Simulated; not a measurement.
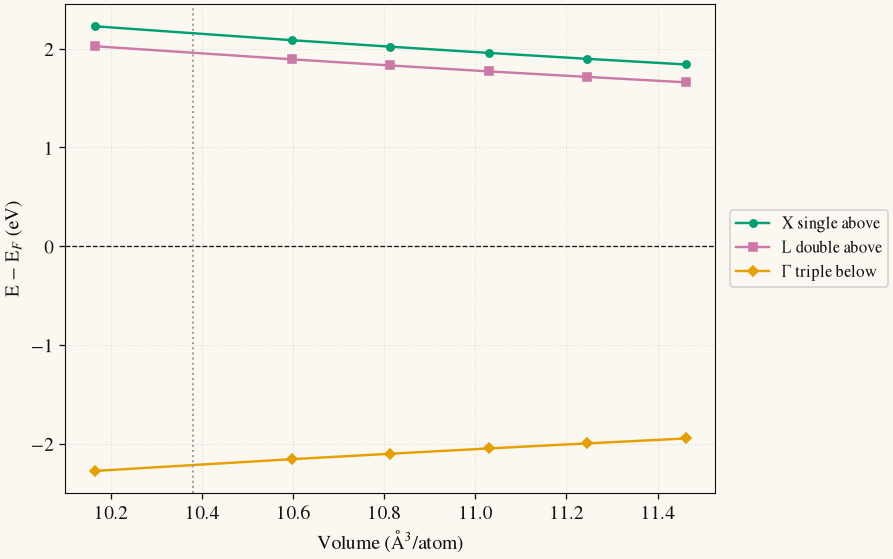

Levels at named k points against volume, from the Fermi level of each run. Each is named by its point, its degeneracy (spin aside) and its side of the Fermi level at the middle volume, where it is the nearest level on that side. One run is left out (dotted line).

System: rocksalt TaN, space group Fm-3m (No. 225), 2 atoms in the primitive cell. The cell is scaled at fixed shape and fractional positions; at the middle volume, cubic a = 4.423 Å. PBEsol, built-in PAW, no spin polarisation, no spin-orbit coupling, 10×10×10 k mesh, 420 eV cutoff, Fermi-Dirac smearing of 0.05 eV.

```
       volume  X single above (eV)  L double above (eV)  Γ triple below (eV)
10.16 Å³/atom                 2.23                 2.03                −2.28
10.60 Å³/atom                 2.09                 1.89                −2.16
10.81 Å³/atom                 2.02                 1.83                −2.10
11.03 Å³/atom                 1.96                 1.77                −2.05
11.25 Å³/atom                 1.90                 1.72                −2.00
11.46 Å³/atom                 1.84                 1.66                −1.95
```

Estimate the levels at 10.38 Å³/atom.

Fits against the logarithm of the volume give +2.16 eV for X single above, +1.96 eV for L double above and −2.22 eV for Γ triple below. The run gives +2.16, +1.96 and −2.22 eV; the largest miss is under 0.01 eV.

Spin-orbit coupling is left out, which matters for Ta. The PAW data sets were made with another functional. The usual form of TaN is the ε phase (P-62m). Some modes are imaginary. The Fermi level is that of this mesh and smearing.

Wall-clock times: PBEsol single point (6 runs, 2 atoms), 1.7 to 2.9 s each on one thread of Intel Xeon at 2.3 GHz; PBEsol phonon run, 25 s on 2 threads of Arm Neoverse V1. Launch command of the longest: `dft run input.yaml --threads 2 --pin off --max-ram 5632MiB --backend cpu --events-out ev --progress --plain --runs-dir out`. This isn't a like-for-like benchmark. The hosts were shared, so the times are rough. The program was a development build.
